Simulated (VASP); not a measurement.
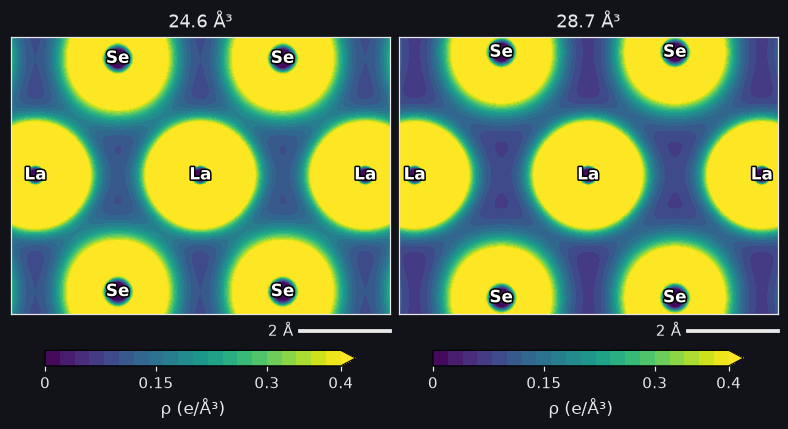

LaSe. The valence pseudo-density of cells scaled evenly to different volumes (given per atom above each panel), on the (011) plane of each (indices in the axes of the cell below), at one length scale and on one colour scale.

A structure from a database of computed crystals, not necessarily the ambient phase.

Computed with Kohn-Sham DFT of a periodic cell, PBE, VASP PAW PBE potentials, recommended in VASP 6.6.1.

The density is the valence pseudo-density of a PAW calculation; it isn't the true density close to the nuclei.

The largest cell:

```
La Se
1.0
     3.85655    0.00000    0.00000
     0.00000    3.85655    0.00000
     0.00000    0.00000    3.85655
La Se
1 1
Direct
  0.00000 0.00000 0.00000
  0.50000 0.50000 0.50000
```

| volume (Å³/atom) | La–Se contact in the plane (Å) | ρ at its midpoint (e/Å³) | pressure (GPa) | 
| --- | --- | --- | --- |
| 24.58 | 3.173 | 0.177 | 3.2 | 
| 27.65 | 3.300 | ? | ? | 
| 28.68 | 3.340 | 0.134 | −6.0 | 

What values belong in the row with question marks?

Answer. Over the known rows ln ρ falls by 1.67 per Å of La–Se distance (the line through the two), which gives 0.143 e/Å³ at 3.300 Å; the calculation gives 0.143 e/Å³. For the pressure, a straight line in volume between the neighbouring rows gives −3.7 GPa; the calculation gives −4.4, lower because pressure rises ever faster on compression.

Timing: 3 timed runs behind this (PBE single point; inputs of 2 atoms) took 10 to 16 s of wall time each, on one MPI rank of Intel Xeon 6975P-C (Granite Rapids). Launch command: `mpirun -np 1 vasp_std > vasp.out`. The hosts were shared with other jobs.
